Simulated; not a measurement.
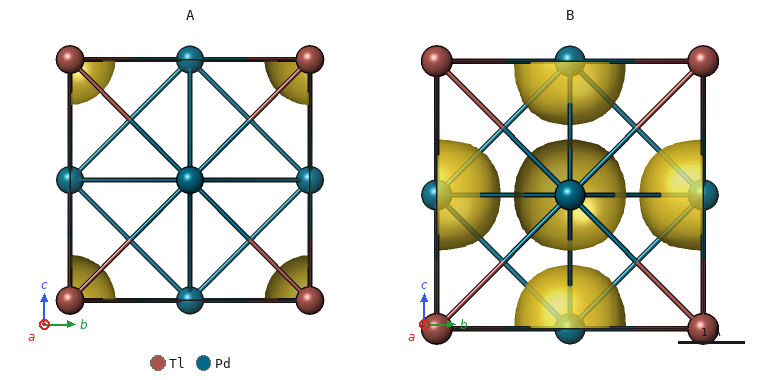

TlPd₃: densities of the states in two energy windows, as isosurfaces (each at a level of its own) in the conventional cell.

Space group P4/mmm; the calculation finds a residual pressure of about 3 GPa at this fixed cell. Spin-orbit coupling, left out here, splits and shifts the levels of such heavy elements, by tenths of an eV up to several eV. The cell comes from a database of computed structures, not from a measurement.

These are results of an electronic-structure code, DFT PBE, scalar-relativistic, plane waves, PAW, not measurements.

Core electrons are frozen (PAW), so the fields are smoothed inside the atomic spheres.

Question: The windows, about the Fermi level, are −11.41 to −10.95 eV and −5.3 to −3.5 eV. Which panel shows which?

Answer: Panel A: −11.41 to −10.95 eV, a separate group of bands, mainly Tl 5d (over 95 %).
Panel B: −5.3 to −3.5 eV, the lower third of the occupied valence band, mainly Pd 4d (75 %) and Tl 6p (25 %).
The characters are Löwdin shares on a minimal set of atomic orbitals.

Time and hardware: of two timed runs behind this (inputs of 4 atoms), the shorter took 17 s of wall time and the longer 45 s, on one thread of Arm Neoverse N1. The hosts were shared, so the times are rough. The program was a development build.
